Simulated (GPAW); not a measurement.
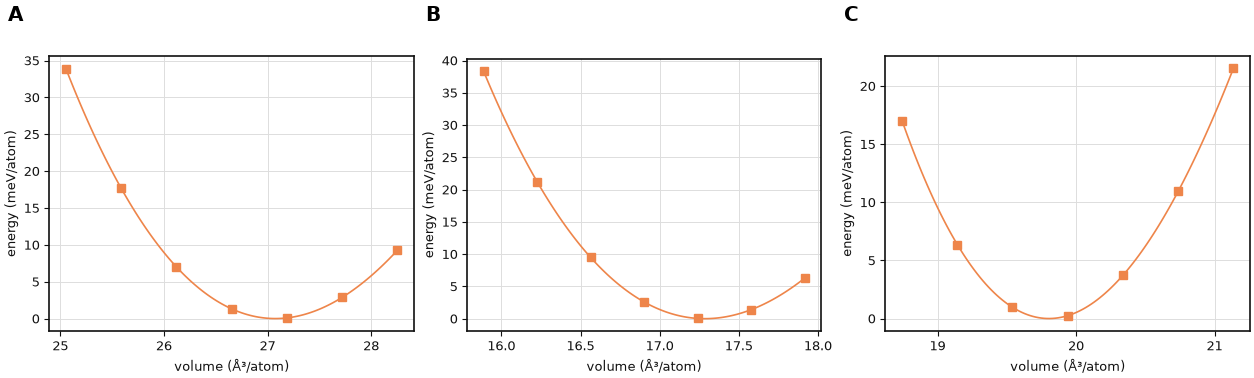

Each panel shows the energy against volume for one of these solids: PbO, P4/nmm (No. 129); Sb, P6_3/mmc (No. 194); SrO, Fm-3m (No. 225).

Method: PAW DFT in plane waves, on a grid or in atomic orbitals, no spin polarisation; energies at scaled volumes of the given cell, shape and fractions fixed, counted from the fit's minimum, third-order Birch-Murnaghan fit (GPAW 26.7.0). Level: r2SCAN.

**Match the panels to the solids.**

A is Sb (energy from 0.09 meV/atom to 33.89 meV/atom, V0 27.07 Å³/atom, B0 62.5 GPa); B is SrO (energy from 0.04 meV/atom to 38.39 meV/atom, V0 17.29 Å³/atom, B0 93.4 GPa); C is PbO (energy from 0.25 meV/atom to 21.53 meV/atom, V0 19.8 Å³/atom, B0 86.8 GPa).

For PbO, limits of the calculation: spin-orbit coupling left out, heavy elements; the atomic fractions, and in a volume scan the shape, are frozen while scaling, which makes layered, chain and framework solids too stiff.

For Sb, limits of the calculation: the atomic fractions, and in a volume scan the shape, are frozen while scaling, which makes layered, chain and framework solids too stiff.

Time and hardware: 3 timed runs behind this (r2SCAN equation of state; inputs of 2 to 4 atoms) took 98 s to 5.9 min of wall time each, on 1 to 4 threads or MPI ranks of Arm Neoverse V2 or Intel Xeon 6975P-C (Granite Rapids). The hosts were shared with other jobs, which can slow a run.
